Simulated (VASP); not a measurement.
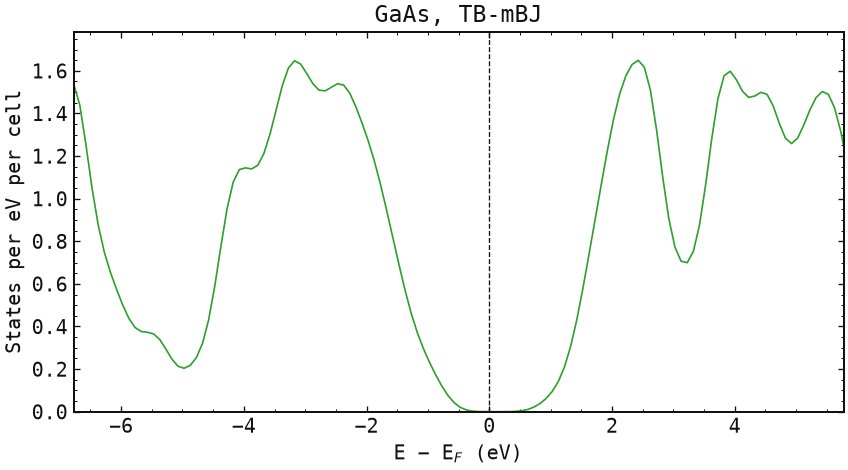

Density of states. Energies are counted from the Fermi level, put mid-gap where there is a gap. The DOS curve is built from the levels of the k mesh with Gaussians 0.55 eV wide, which also blur the band edges; ripples of that width can come from the mesh.

System: zincblende GaAs, space group F-43m, 2 atoms in the primitive cell.

```cif
data_structure
_symmetry_space_group_name_H-M 'F-43m'
_symmetry_Int_Tables_number 216
_cell_length_a 5.6628
_cell_length_b 5.6628
_cell_length_c 5.6628
_cell_angle_alpha 90.000
_cell_angle_beta 90.000
_cell_angle_gamma 90.000
_cell_volume 181.59
loop_
_atom_site_label
_atom_site_type_symbol
_atom_site_symmetry_multiplicity
_atom_site_Wyckoff_symbol
_atom_site_fract_x
_atom_site_fract_y
_atom_site_fract_z
_atom_site_occupancy
Ga1 Ga 4 a 0.00000 0.00000 0.00000 1
As1 As 4 d 0.25000 0.25000 0.75000 1
```

Computed with VASP 6.6.1: TB-mBJ, VASP PAW PBE potentials, release 64 (Ga_d, As), no spin polarisation, no spin-orbit coupling, 10×10×10 k mesh, 520 eV cutoff, Gaussian smearing of 0.03 eV.

Q: Is there a gap at the Fermi level, and how wide?

A: There is a gap; over the k points computed it is 1.55 eV (direct to within 0.02 eV).

The PAW data sets were made with another functional. Spin-orbit coupling is left out, which matters for As. This is a model potential built to give gaps, with no total energy. The cell was relaxed beforehand with PBEsol.

Timing: the TB-mBJ band structure behind this (2 atoms in its input) took 2.3 min of wall time on one MPI rank of Intel Xeon 6975P-C (Granite Rapids). Launch command: `mpirun -np 1 vasp_std > vasp.out`. The host was shared with other jobs.
